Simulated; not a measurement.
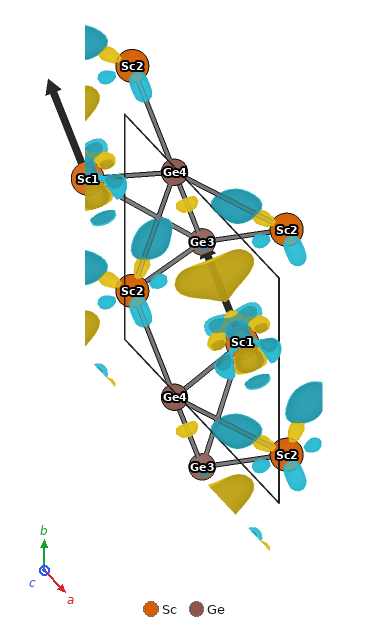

ScGe. Sc1 was moved by 0.15 Å along [−1 1 0] in the axes of the cell drawn (arrow, not to scale). Change of the density less the rigid motion of the neutral atom's own density: yellow surfaces at +0.005 and cyan ones at −0.005 e/Å³, in the cell of the calculation (origin moved) seen along the c axis.

Space group Cmcm. The cell comes from a database of computed structures, not from a measurement.

These are results of an electronic-structure code, DFT PBE, scalar-relativistic, plane waves, PAW, not measurements.

The plotted fields are those of the smooth pseudo-waves, so they aren't physical inside the PAW spheres.

Q: How do the electrons respond beyond following the atom?

A: About 0.09 e is rearranged in the cell. Outside the cores the largest gain, 0.014 e/Å³, lies 1.0 Å from a germanium nucleus, and the largest loss lies at the edge of the masked core of Sc.

Q: What restoring force does the calculation give for this move?

A: The force on it changes by 1.07 eV/Å along the move, against it: a stiffness of about 7.2 eV/Å² for this sublattice shift.

Of two timed runs behind this (inputs of 4 atoms), the shorter took 38 s of wall time and the longer 41 s, on one thread of Intel Xeon 6975P-C (Granite Rapids). The hosts were shared with other jobs. The program was a development build.
